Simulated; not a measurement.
```
Hf N
1.0
     3.13391    0.00000    0.00000
    -1.56695    2.71404    0.00000
     0.00000    0.00000    5.41677
Hf N
2 2
Direct
  0.33333 0.66667 0.25000
  0.66667 0.33333 0.75000
  0.00000 0.00000 0.50000
  0.00000 0.00000 0.00000
```

Space group P6₃/mmc; a cell that goes back to a database of computed crystals (as listed there, or changed since), not necessarily the ambient phase; computed pressure about −9 GPa in this cell.

These are results of Kohn-Sham DFT of a periodic cell, LDA, built-in PAW, not measurements.

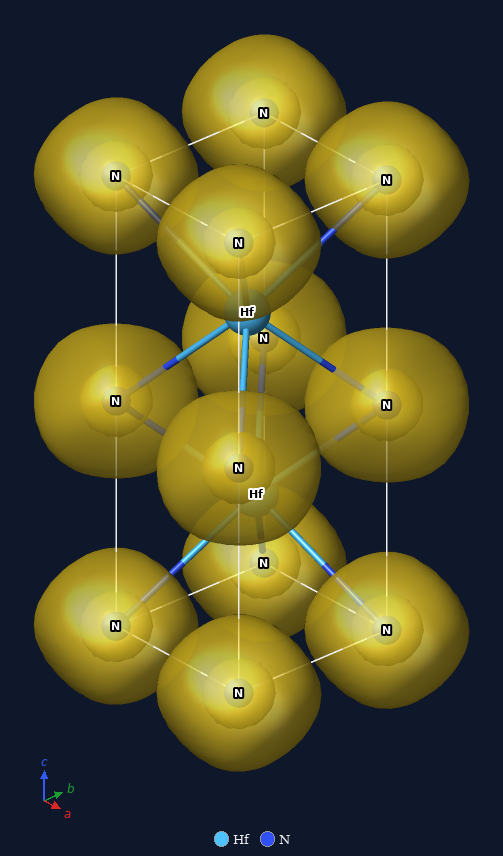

HfN. Isosurface of the ELF at 0.65 (yellow), seen slightly off an axis. Core shells and regions of very low density are left out. Sticks mark near contacts.

Core electrons are frozen (PAW), and the valence fields are smoothed inside the atomic spheres.

Question: What do the ELF domains correspond to?

Answer: At this value the surface marks out two regions wrapped around N (the valence shell of each), counted in one cell of 4 atoms. Regions shared between cells count once.

Values along some short contacts:
Hf–N (2.26 Å): the ELF peaks at about 0.80 in the valence shell of N, 0.6 Å from its nucleus, and is about 0.20 at the midpoint: no localised pair shows between them. Hf–Hf (3.13 Å): the ELF is about 0.20 at the midpoint; no localised pair shows between them.

A run of the LDA single point behind this (4 atoms in its input) took 2.6 s of wall time on 2 threads of AMD EPYC 7R13 (Zen 3), with a peak memory of 0.41 GiB. Launch command: `dft run input.yaml --threads 2 --pin off --max-ram 5632MiB --backend cpu --events-out ev --progress --plain --runs-dir out`. The host was shared, and the program was a development build.
